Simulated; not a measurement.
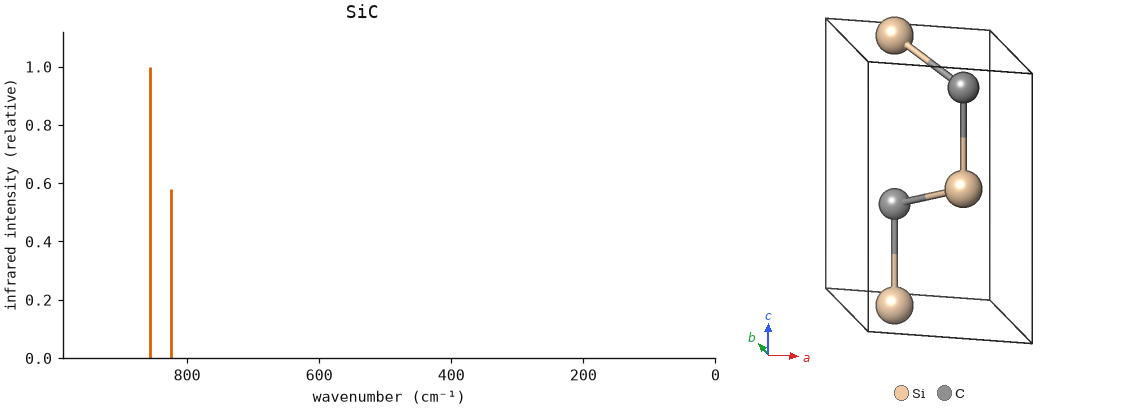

The picture above shows the infrared spectrum of the zone-centre phonons for SiC, space group P6_3mc (No. 186). The spectrum is scaled to its strongest line. These are zero-field (TO) frequencies; inactive modes don't show. The conventional cell is drawn beside the plot.

Structure:
```yaml
crystal:
  lattice:
    - [3.00503, 0.00000, 0.00000]
    - [-1.50252, 2.60243, 0.00000]
    - [0.00000, 0.00000, 4.92827]
  atoms:
    - { symbol: Si, position: [0.33333, 0.66667, 0.00461] }
    - { symbol: Si, position: [0.66667, 0.33333, 0.50461] }
    - { symbol: C, position: [0.33333, 0.66667, 0.38039] }
    - { symbol: C, position: [0.66667, 0.33333, 0.88039] }
```

Method: infrared-active and silent optical phonons at the zone centre of an insulator with atoms at rest in the given cell, intensity summed over the level, zero macroscopic field, imaginary frequencies are negative; PAW. Level: PBEsol, no spin polarisation.

| setting | value |
| --- | --- |
| wave cutoff | 420 eV |
| k mesh | 12×12×6 |
| occupations | fixed |
| pressure | 18 GPa |

Q: Which are the strongest infrared lines?

A: The strongest infrared line is at 855.7 cm⁻¹, followed by 824.4 (58 % of it).

The PBEsol phonon run behind this took 68 s of wall time on one thread of Intel Xeon 6975P-C (Granite Rapids), with a peak memory of 0.8 GiB. The command was `dft run input.yaml --threads 1 --pin off --max-ram 3072MiB --backend cpu --events-out ev --progress --plain --runs-dir out`. The host was shared with other jobs. The program was a development build.
